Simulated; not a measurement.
System: rocksalt KI, space group Fm-3m (No. 225), 2 atoms in the primitive cell, relaxed with r2SCAN; unstrained, cubic a = 7.089 Å. All lengths are scaled by the strain listed; symmetry fixes the atoms. Points keep the names and reduced coordinates of the unstrained primitive cell. PBE, built-in PAW set, no spin polarisation, no spin-orbit coupling, 6×6×6 k mesh, 420 eV cutoff, Fermi-Dirac smearing of 0.02 eV.

At 0 % the lowest conduction levels at the points plotted lie 3.94 eV (Γ), 4.96 eV (X), 5.52 eV (L) and 5.62 eV (U) above the valence top at Γ.

Question: How does each level move from −2.9 % to +5.19 %?

Answer: Γ falls by 0.54 eV, X rises by 0.34 eV, L falls by 0.27 eV and U rises by 0.06 eV. Straight lines through the points have slopes of −66 at Γ, +42 at X, −33 at L and +8 at U (meV for each 1 % of strain). The lowest is the one at Γ, over the whole range, so among these points the gap stays direct.

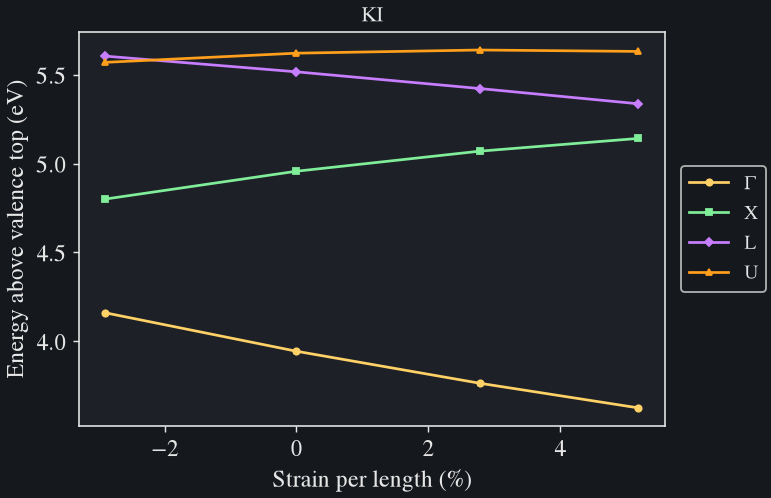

Lowest conduction level at each named k point, counted from the valence-band top at Γ. The names follow the standardised cell of this lattice; in reduced coordinates of the cell that was run, X is (0.5, 0, 0.5), L is (0.5, 0.5, 0.5) and U is (0.625, 0.25, 0.625).

| strain | Γ (eV) | X (eV) | L (eV) | U (eV) |
| --- | --- | --- | --- | --- |
| −2.9 % | 4.16 | 4.80 | 5.61 | 5.57 |
| 0 % | 3.94 | 4.96 | 5.52 | 5.62 |
| +2.78 % | 3.76 | 5.07 | 5.42 | 5.64 |
| +5.19 % | 3.62 | 5.14 | 5.34 | 5.63 |

Spin-orbit coupling is left out, which matters for I. LDA, GGA and most meta-GGA functionals understate gaps.

Time and hardware: 4 timed runs behind this (PBE single point; inputs of 2 atoms) took 0.43 to 0.54 s of wall time each, on 4 threads of Intel Xeon 6975P-C (Granite Rapids) or Intel Xeon Platinum 8559C (Emerald Rapids). Launch command: `dft run input.yaml --threads 4 --pin off --max-ram 5529MiB --backend cpu --events-out ev --progress --plain --runs-dir out`. The hosts were shared, so the times are rough. The program was a development build.
